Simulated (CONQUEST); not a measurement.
# Energy of Mg along an even scaling of the cell

System: Mg (Im-3m, 2 atoms in the cell).
Method: Kohn-Sham DFT of a periodic cell, PBE, PseudoDojo NC PBE, no spin polarisation (CONQUEST 1.3).

The 7 runs differ only in the geometry, by an even scaling of the cell at fixed fractional positions. The structure derives from a Materials Project entry.

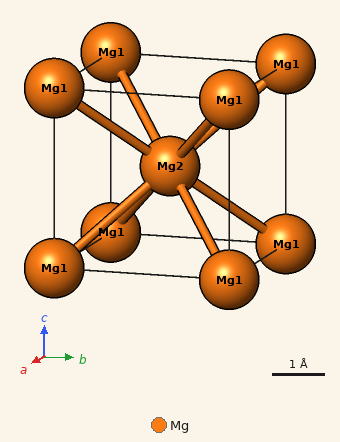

Figure 1. The structure of run 4 (ball-and-stick view of the cell of the calculation, seen slightly off an axis; atoms are numbered from 1 in the order of the input).

**Input of run 4**
```
IO.Title Mg
IO.Coordinates coords.dat
IO.FractionalAtomicCoords T
IO.Iprint 2
IO.Iprint_init 1
General.NumberOfSpecies 1
General.PseudopotentialType hamann
AtomMove.TypeOfRun static
AtomMove.FullStress T
Grid.PointsAlongX 36
Grid.PointsAlongY 36
Grid.PointsAlongZ 36
DM.SolutionMethod diagon
Diag.MPMesh T
Diag.GammaCentred T
Diag.MPMeshX 8
Diag.MPMeshY 8
Diag.MPMeshZ 8
Diag.kT 0.00183747
minE.SCTolerance 1e-6
SC.MaxIters 100
IO.AtomChargeOutput T
%block ChemicalSpeciesLabel
1 24.310 Mg
%endblock
```

Command:
```bash
Conquest
```

Lattice vectors (Å) and fractional positions of run 4:
```
   3.545529    0.000000    0.000000
   0.000000    3.545529    0.000000
   0.000000    0.000000    3.545529
Mg  0.000000  0.000000  0.000000
Mg  0.500000  0.500000  0.500000
```

Run 3 has the same physical settings and fractional positions; its lattice vectors (Å) are:
```
   3.521733    0.000000    0.000000
   0.000000    3.521733    0.000000
   0.000000    0.000000    3.521733
```

**Results, with one run withheld**

```tsv
run	volume per atom (Å³)	free energy per atom, from the lowest run given (meV)	pressure (GPa)
1	20.948	28.92	4.57
2	21.394	17.53	3.35
3	21.839	?	?
4	22.285	4.04	1.57
5	22.731	1.14	0.60
6	23.176	0.00	0.02
7	23.622	0.97	−0.71
```

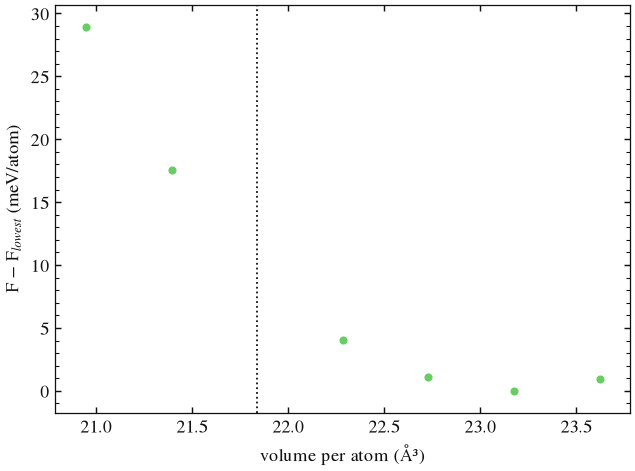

Figure 2. Free energy per atom of the runs given; the dotted line marks run 3.

Estimate the energy of run 3 from the others.

A cubic polynomial in V^(−2/3) (the Birch–Murnaghan form), fitted to the 6 runs given, misses them by at most 0.11 meV per atom. With x = V^(−2/3) − 0.12612 Å⁻², it reads F = 3.669 + 2327.2 x + 3.9358e+05 x² + 4.2694e+06 x³ (meV per atom). At run 3 it gives 9.43 meV per atom, and the run itself gives 9.88. The slope of the fit gives a pressure −dF/dV of 2.41 GPa there, and the run prints 2.35 GPa. The two needn't agree exactly: the fit is approximate, and the printed stress carries an error of its own. The fit has its minimum at 23.180 Å³ per atom, where V d²F/dV² gives 32.9 GPa: the bulk modulus at this level, since symmetry fixes the shape and the positions.

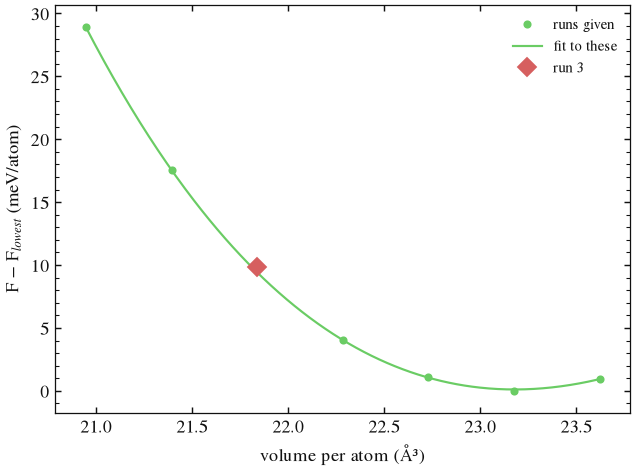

Figure 3. The fit and the withheld run.

**Some lines of the output (run 3)**
```
[...]
      Using Fermi-Dirac smearing
          Free Energy (E-TS)               :      -118.765952085510094 Ha
          DFT Total Energy                 :      -118.762370517360964 Ha
          Free Energy (E-TS)               :      -118.763617593487467 Ha
          DFT Total Energy                 :      -118.762715844378590 Ha
          Free Energy (E-TS)               :      -118.763039506630022 Ha
          DFT Total Energy                 :      -118.762786714053377 Ha
          Free Energy (E-TS)               :      -118.763038169478449 Ha
          DFT Total Energy                 :      -118.762786568020715 Ha
          Free Energy (E-TS)               :      -118.763038303340110 Ha
          DFT Total Energy                 :      -118.762786704123002 Ha
      | Free Energy as E-TS      =      -118.763038303340110 Ha
      |* DFT total energy        =      -118.762786704123002 Ha
    force: Average pressure:      2.35146148 GPa
```

Notes: With a small basis of atomic orbitals these values can differ much from converged plane-wave results.

Run times: 7 timed runs behind this (PBE equation of state) took 20 to 22 s of wall time each (median 21 s), on one thread of Intel Xeon Platinum 8488C (Sapphire Rapids). The hosts were shared with other jobs.
